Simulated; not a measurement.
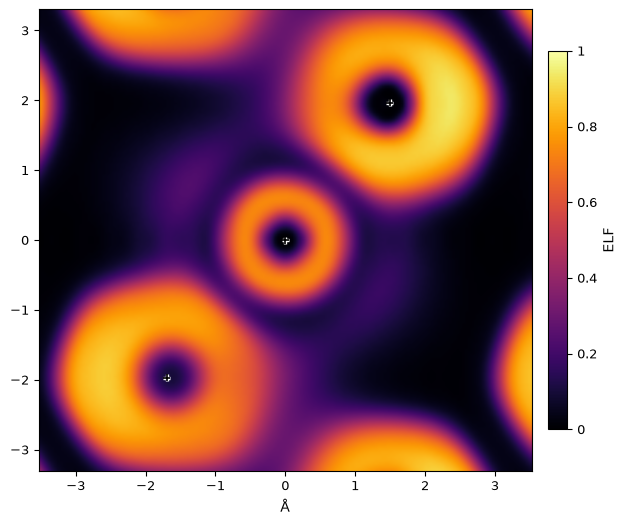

The ELF on a plane through atoms (crosses mark nuclei in the plane).

Theory: Kohn-Sham DFT of a periodic cell, PBE, built-in PAW.

Candidates:
A. TiCd, a = 2.90 Å, b = 2.90 Å, c = 8.95 Å, α = 90.00°, β = 90.00°, γ = 90.00°. Space group P4/nmm.
B. HgI, a = 4.92 Å, b = 4.92 Å, c = 11.64 Å, α = 90.00°, β = 90.00°, γ = 90.00°. Space group I4/mmm; not relaxed (largest force 0.7 eV/Å).
C. TaSeS, a = 3.41 Å, b = 3.41 Å, c = 6.36 Å, α = 90.00°, β = 90.00°, γ = 120.00°. Space group P3m1; a cell that goes back to a database of computed crystals (as listed there, or changed since), not necessarily the ambient phase.

Which candidate gave the map?

Candidate C: TaSeS on the (110) plane of the conventional cell, which holds Ta, Se and S. Ta–S (2.47 Å): the ELF peaks at about 0.85 in the valence shell of S, 0.8 Å from its nucleus, and is about 0.40 at the midpoint. Ta–Se (2.60 Å): the ELF is about 0.45 at the midpoint.

Time and hardware: 3 timed runs behind this (PBE single point; inputs of 3 to 4 atoms) took 3.3 to 16 s of wall time each, on 2 threads of Intel Xeon at 2.7 GHz. The hosts were shared, so the times are rough. The program was a development build.
